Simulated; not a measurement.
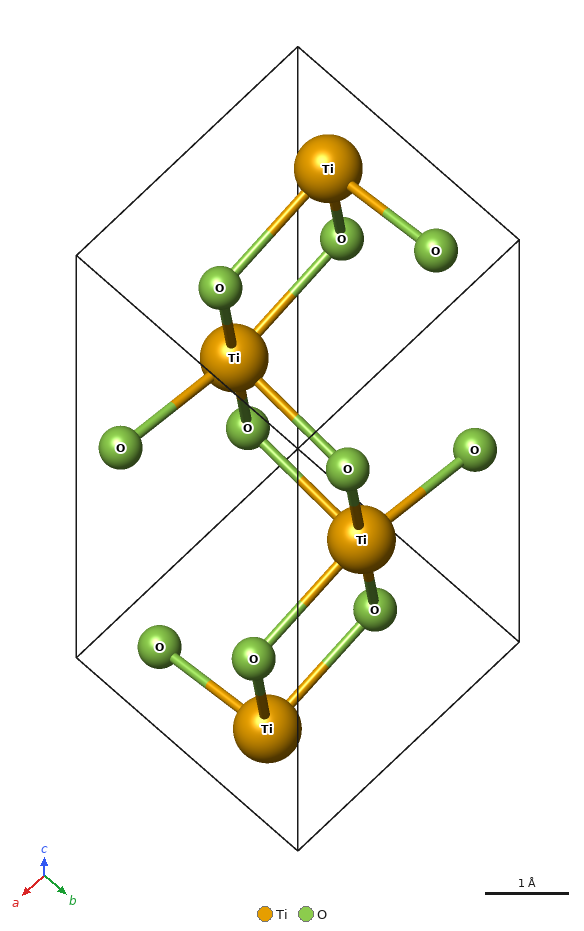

Shown here is a ball-and-stick view of the crystal, taken along [111]. One conventional unit cell is framed, with atoms on its boundary repeated.

Cell: a = 3.80 Å, b = 3.80 Å, c = 9.76 Å, α = 90.00°, β = 96.70°, γ = 90.00°.

Connected in the drawing: O–Ti up to 2.45 Å (cut-off distances).

Determine the stoichiometry.

TiO$_{2}$. The cell holds 4 Ti, 8 O, counting shared atoms by their share.

What extended units do the bonds make?

The bonds build a three-dimensional framework.

Origin of the cell: a structure as deposited in the Crystallography Open Database. The cell was then strained or its atoms displaced on purpose. It was run through an electronic-structure code as a DFT input.

At this level of theory the run's own cell isn't at rest (force components up to 0.9 eV/Å), so its distances can differ from those at equilibrium, the more so the softer the solid.

Timing: a run of the PBE single point behind this (12 atoms in its input) took 12 s of wall time on 2 threads of Arm Neoverse V2, with a peak memory of 0.58 GiB. The host was shared, and the program was a development build.
